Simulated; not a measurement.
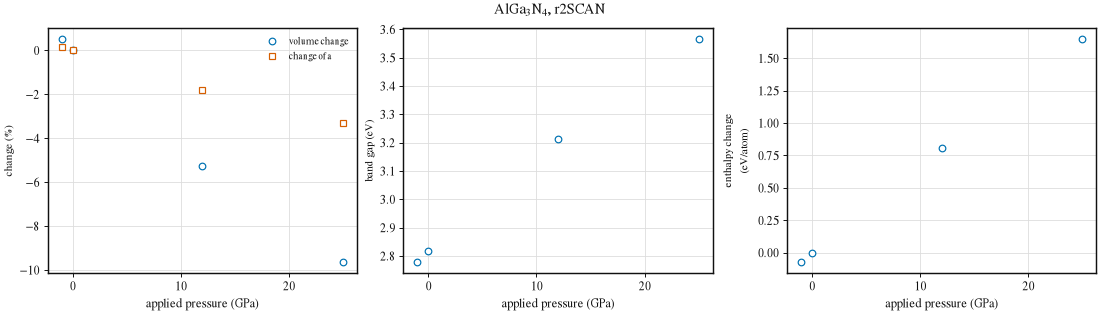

The picture above shows the volume change, band gap, change of a and enthalpy change against applied pressure for AlGa₃N₄, space group P-43m (No. 215).

Cell as given: a = 4.465 Å, b = 4.465 Å, c = 4.465 Å, α = 90.00°, β = 90.00°, γ = 90.00°; 8 atoms.

Calculation: volume, enthalpy and cell of a crystal along a series of hydrostatic pressures at zero temperature, keeping its symmetry; changes are against the given cell; the k mesh follows the cell and the gap; plane waves with PAW datasets, Γ-centred k mesh; energies extrapolated to zero smearing. Level: r2SCAN, no spin polarisation.

- wave cutoff: 500 eV
- occupations: Gaussian
- k mesh at zero pressure: 6×6×6
- smearing width at zero pressure: 0.02 eV

The change of b equals the change of a; the change of c equals the change of a.

The points at applied pressure 1 GPa and 4 GPa are left out of the plot. What values does the calculation give there?

| applied pressure (GPa) | volume change (%) | band gap (eV) | change of a (%) | enthalpy change (eV/atom) |
| --- | --- | --- | --- | --- |
| 1 | −0.49 | 2.853 | −0.16 | 0.07 |
| 4 | −1.91 | 2.958 | −0.64 | 0.28 |

Cost: 6 timed runs behind this (inputs of 8 atoms) took 17 to 68 s of wall time each (median 28 s), on 2 threads of Intel Xeon at 2.5 GHz (Skylake/Cascade Lake) or virtual AMD Turin (Zen 5). Among them: r2SCAN cell relaxation, 68 s. The hosts were shared with other jobs. The program was a development build.
